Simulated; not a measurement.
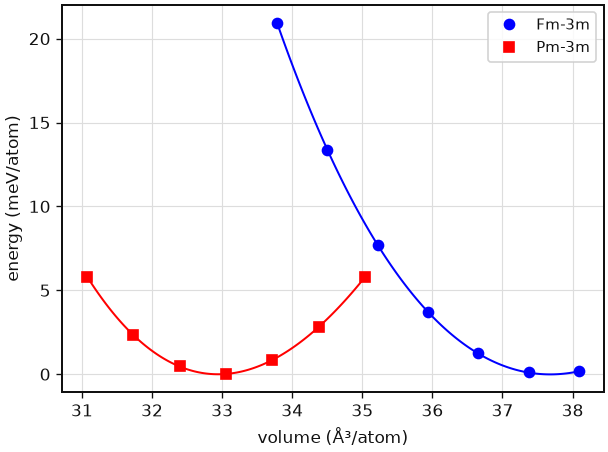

The picture above shows the energy against volume, with one curve for each structure, for KBr. Each energy curve has its own zero, so the curves don't rank the structures.

Computed with an electronic-structure code: all-electron LAPW DFT, no spin polarisation; energies at scaled volumes of the given cell, shape and fractions fixed, counted from the fit's minimum, third-order Birch-Murnaghan fit. Level: PBE.

```tsv
setting	value
k mesh	7×7×7
occupations	Fermi–Dirac
smearing width	0.05 eV
potentials	all electron LAPW, scalar relativistic
```

Tabulate the plotted points.

Fm-3m:
```tsv
volume (Å³/atom)	energy (meV/atom)
33.78	20.95
34.50	13.38
35.22	7.71
35.94	3.72
36.66	1.24
37.37	0.11
38.09	0.19
```

Pm-3m:
```tsv
volume (Å³/atom)	energy (meV/atom)
31.07	5.82
31.73	2.34
32.39	0.46
33.06	0.02
33.72	0.85
34.38	2.81
35.04	5.78
```

Time and hardware: of two timed runs behind this (PBE equation of state; inputs of 2 atoms), the shorter needed 16 s of wall time and the longer 24 s, on one thread of Arm Neoverse V1 or Intel Xeon 6975P-C (Granite Rapids). The hosts were shared with other jobs. The program was a development build.
